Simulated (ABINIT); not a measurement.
**Geometry relaxation of TiAs**

- system: TiAs (P6₃/mmc, 4 atoms in the cell)
- method: Kohn-Sham DFT of a periodic cell, PBE with D3(BJ), JTH PAW PBE v2.0, no spin polarisation (ABINIT 10.8.3)

The structure derives from a Materials Project entry. The input holds or restrains some coordinates.

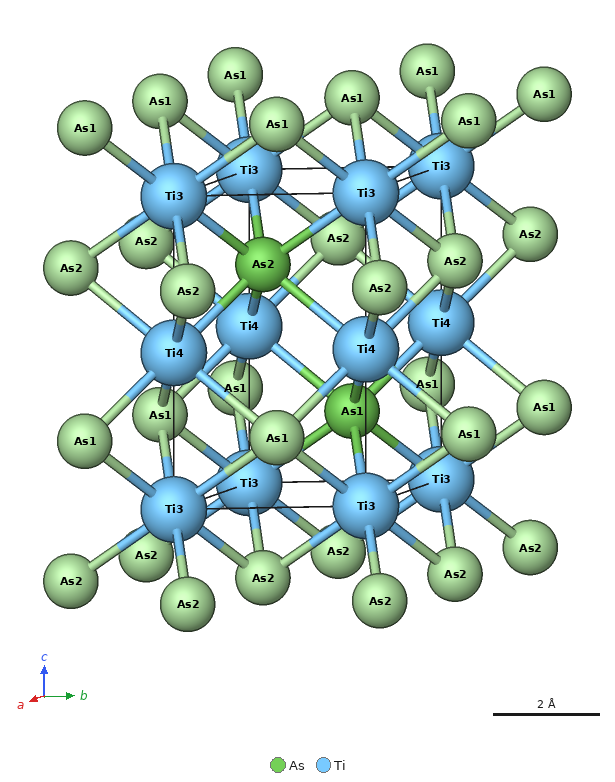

The starting structure (ball-and-stick view of the cell of the calculation, seen slightly off an axis; neighbours outside the cell are drawn fainter; atoms are numbered from 1 in the order of the input). An atom can appear more than once, as a periodic image. Near neighbours in the periodic cell (some may lie outside the picture): As has 6 Ti at 2.60 Å; Ti has 6 As at 2.60 Å.

### Input file
```python
import json, os
import numpy as np
from ase.constraints import FixSymmetry
from ase.optimize import LBFGS
from ase.filters import FrechetCellFilter
from ase.units import GPa
from ase.calculators.mixing import SumCalculator
from dftd3.ase import DFTD3
from ase.calculators.abinit import Abinit, AbinitProfile
from ase import Atoms

atoms = Atoms(['As', 'As', 'Ti', 'Ti'],
              cell=[[3.6801875022, 0.0, 0.0], [-1.8400937511, 3.1871358676, 0.0], [0.0, 0.0, 6.02366704]],
              scaled_positions=[[0.3333333333, 0.6666666667, 0.25], [0.6666666667, 0.3333333333, 0.75], [0.0, 0.0, 0.0], [0.0, 0.0, 0.5]],
              pbc=True)

profile = AbinitProfile(command='abinit', pp_paths=[os.path.abspath('pseudos')])
params = dict(
    pps='pawxml', xc='PBE',
    chksymtnons=0,
    tolsym=1e-05,
    ecut=408.1708,
    pawecutdg=816.3416,
    pawxcdev=0,
    kptopt=1,
    ngkpt=[5, 5, 3],
    nshiftk=1,
    shiftk=[0.0, 0.0, 0.0],
    ixc=11,
    nband=33,
    occopt=3,
    tsmear=0.05,
    nstep=100,
    tolvrs=1e-09,
    prtwf=0,
    prtden=0,
    ecutsm=0.5,
)

atoms.calc = SumCalculator([Abinit(profile=profile, directory='run', **params), DFTD3(method='pbe', damping='d3bj')])
atoms.set_constraint(FixSymmetry(atoms, symprec=1e-4))
opt = LBFGS(FrechetCellFilter(atoms), trajectory='opt.traj')
converged = opt.run(fmax=0.03, steps=30)
print('converged', converged)
print('cell (A)', np.round(atoms.cell[:], 5).tolist())
energy = atoms.get_potential_energy()
forces = atoms.get_forces()
stress = atoms.get_stress()
print(f'energy {energy:.6f} eV')
print('forces (eV/A)')
print(np.round(forces, 5))
print('stress (GPa, Voigt, tension positive)', np.round(stress / GPa, 4))
json.dump(dict(energy=energy, forces=forces.tolist(), stress=stress.tolist(), cell=atoms.cell.tolist(), frac=atoms.get_scaled_positions(wrap=False).tolist()), open('results.json', 'w'))
```

### File abinit.in
```
chksymtnons 0
ecut 408.1708 eV
ecutsm 0.5
ixc 11
kptopt 1
natom 4
nband 33
ngkpt
5 5 3
nshiftk 1
nsppol 1
nstep 100
occopt 3
pawecutdg 816.3416 eV
pawxcdev 0
prtden 0
prtwf 0
shiftk
0.0 0.0 0.0
tolsym 1e-05
tolvrs 1e-09
tsmear 0.05 eV
#Definition of the unit cell
acell
1.00000000000000 1.00000000000000 1.00000000000000 Angstrom
rprim
3.62796953088202 -0.00000000000000 0.00000000000000
-1.81398476544101 3.14191377789974 0.00000000000000
-0.00000000000000 0.00000000000000 6.00604926183980
chkprim 0 # Allow non-primitive cells
#Definition of the atom types
ntypat 2
znucl 22 33
#Enumerate different atomic species
typat
 2 2 1 1
pseudos "./pseudos/Ti.GGA_PBE-JTH.xml,
./pseudos/As.GGA_PBE-JTH.xml"
#Definition of the atoms
xcart
-0.00000000034279 3.95823770101401 2.83744705079057
3.42793440278126 1.97911885060596 8.51234115237170
-0.00000000034279 0.00000000019791 0.00000000000000
-0.00000000034279 0.00000000019791 5.67489410158113
chkexit 1 # abinit.exit file in the running directory terminates after the current SCF
```

Command:
```bash
python run.py
```

### What the program printed
```
Step          Energy          fmax
LBFGS:    0    -9394.853502        0.429113
LBFGS:    1    -9394.860771        0.366785
LBFGS:    2    -9394.881470        0.059155
LBFGS:    3    -9394.881407        0.041178
LBFGS:    4    -9394.881424        0.030751
LBFGS:    5    -9394.881706        0.039065
LBFGS:    6    -9394.881953        0.038863
LBFGS:    7    -9394.882293        0.024439
converged True
cell (A) [[3.62797, -0.0, 0.0], [-1.81398, 3.14191, 0.0], [-0.0, 0.0, 6.00605]]
energy -9394.882293 eV
forces (eV/A)
[[ 0. -0. -0.]
 [-0.  0.  0.]
 [ 0.  0.  0.]
 [ 0.  0.  0.]]
stress (GPa, Voigt, tension positive) [0.2288 0.2288 0.1592 0.     0.     0.    ]
```

### Trajectory as extended XYZ (Å, eV, eV/Å), 8 frames, from step=0 to step=7
```
4
Lattice="3.6802 0.0000 0.0000 -1.8401 3.1871 0.0000 0.0000 0.0000 6.0237" Properties=species:S:1:pos:R:3:forces:R:3 step=0 energy=-9394.85350
As    0.0000    2.1248    1.5059    0.0000   0.0000   0.0000
As    1.8401    1.0624    4.5178    0.0000   0.0000   0.0000
Ti    0.0000    0.0000    0.0000    0.0000   0.0000   0.0000
Ti    0.0000    0.0000    3.0118    0.0000   0.0000   0.0000
4
Lattice="3.6746 0.0000 0.0000 -1.8373 3.1823 0.0000 0.0000 0.0000 6.0144" Properties=species:S:1:pos:R:3:forces:R:3 step=1 energy=-9394.86077
As    0.0000    2.1216    1.5036    0.0000   0.0000   0.0000
As    1.8373    1.0608    4.5108    0.0000   0.0000   0.0000
Ti    0.0000    0.0000    0.0000    0.0000   0.0000   0.0000
Ti    0.0000    0.0000    3.0072    0.0000   0.0000   0.0000
4
Lattice="3.6400 0.0000 0.0000 -1.8200 3.1523 0.0000 0.0000 0.0000 5.9583" Properties=species:S:1:pos:R:3:forces:R:3 step=2 energy=-9394.88147
As    0.0000    2.1016    1.4896    0.0000   0.0000   0.0000
As    1.8200    1.0508    4.4687    0.0000   0.0000   0.0000
Ti    0.0000    0.0000    0.0000    0.0000   0.0000   0.0000
Ti    0.0000    0.0000    2.9791    0.0000   0.0000   0.0000
4
Lattice="3.6410 0.0000 0.0000 -1.8205 3.1532 0.0000 0.0000 0.0000 5.9613" Properties=species:S:1:pos:R:3:forces:R:3 step=3 energy=-9394.88141
As    0.0000    2.1022    1.4903    0.0000   0.0000   0.0000
As    1.8205    1.0511    4.4710    0.0000   0.0000   0.0000
Ti    0.0000    0.0000    0.0000    0.0000   0.0000   0.0000
Ti    0.0000    0.0000    2.9806    0.0000   0.0000   0.0000
4
Lattice="3.6411 0.0000 0.0000 -1.8205 3.1533 0.0000 0.0000 0.0000 5.9641" Properties=species:S:1:pos:R:3:forces:R:3 step=4 energy=-9394.88142
As    0.0000    2.1022    1.4910    0.0000   0.0000   0.0000
As    1.8205    1.0511    4.4731    0.0000   0.0000   0.0000
Ti    0.0000    0.0000    0.0000    0.0000   0.0000   0.0000
Ti    0.0000    0.0000    2.9821    0.0000   0.0000   0.0000
4
Lattice="3.6394 0.0000 0.0000 -1.8197 3.1518 0.0000 0.0000 0.0000 5.9755" Properties=species:S:1:pos:R:3:forces:R:3 step=5 energy=-9394.88171
As    0.0000    2.1012    1.4939    0.0000   0.0000   0.0000
As    1.8197    1.0506    4.4817    0.0000   0.0000   0.0000
Ti    0.0000    0.0000    0.0000    0.0000   0.0000   0.0000
Ti    0.0000    0.0000    2.9878    0.0000   0.0000   0.0000
4
Lattice="3.6351 0.0000 0.0000 -1.8176 3.1481 0.0000 0.0000 0.0000 5.9898" Properties=species:S:1:pos:R:3:forces:R:3 step=6 energy=-9394.88195
As    0.0000    2.0987    1.4975    0.0000   0.0000   0.0000
As    1.8176    1.0494    4.4924    0.0000   0.0000   0.0000
Ti    0.0000    0.0000    0.0000    0.0000   0.0000   0.0000
Ti    0.0000    0.0000    2.9949    0.0000   0.0000   0.0000
4
Lattice="3.6280 0.0000 0.0000 -1.8140 3.1419 0.0000 0.0000 0.0000 6.0060" Properties=species:S:1:pos:R:3:forces:R:3 step=7 energy=-9394.88229
As    0.0000    2.0946    1.5015    0.0000   0.0000   0.0000
As    1.8140    1.0473    4.5045    0.0000   0.0000   0.0000
Ti    0.0000    0.0000    0.0000    0.0000   0.0000   0.0000
Ti    0.0000    0.0000    3.0030    0.0000   0.0000   0.0000
```

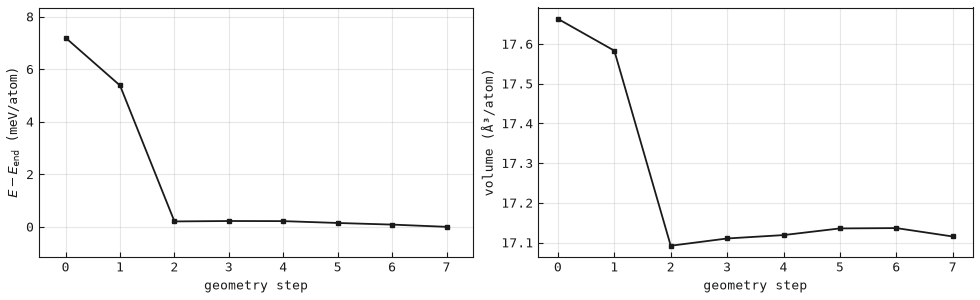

Progress of the restrained relaxation, step by step (steps are counted from 0).

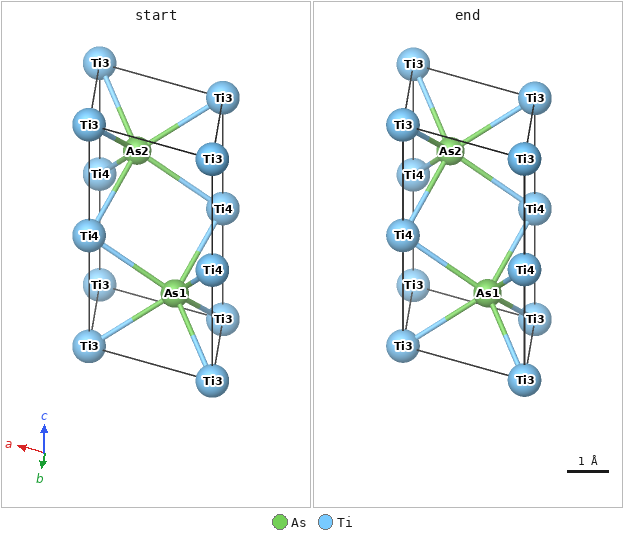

Before (left) and after (right) the restrained relaxation, at one scale (ball-and-stick view of the cell of the calculation, seen at an oblique angle). After 7 geometry steps the energy has fallen by 7.2 meV per atom. All forces vanish by symmetry, so only the cell relaxes. The atoms keep their places relative to the cell (all moves are under 0.005 Å). Cell: a = b 3.680 → 3.628 Å (−1.4 %), c 6.024 → 6.006 Å (−0.3 %). Volume −3.1 %. Among the contacts that change: As1–Ti3 2.604 → 2.577 Å. The space group stays P6_3/mmc (No. 194). (Atoms are counted from 1 in the order of the input.)

### Results in brief

| quantity | value |
| --- | --- |
| outcome | converged under the restraints of the input |
| space group (tolerance 0.01 Å) | P6₃/mmc (194) |
| electrons treated | 54 |
| free energy | −9394.8823 eV |
| dispersion energy | −2.2812 eV |
| gap on the k-point mesh | none (metallic) |
| pressure | −0.21 GPa |
| final volume | 68.46 Å³ |
| largest force (length of the vector) at the end, held atoms and coordinates included | under 0.001 eV/Å |
| final cell | a = 3.628 Å, b = 3.628 Å, c = 6.006 Å, α = 90.00°, β = 90.00°, γ = 120.00° |
| hardware | 1 thread of Arm Neoverse V1, 24 GiB of memory available, shared host |
| wall time | 3.4 min |
| peak memory | 0.11 GiB |
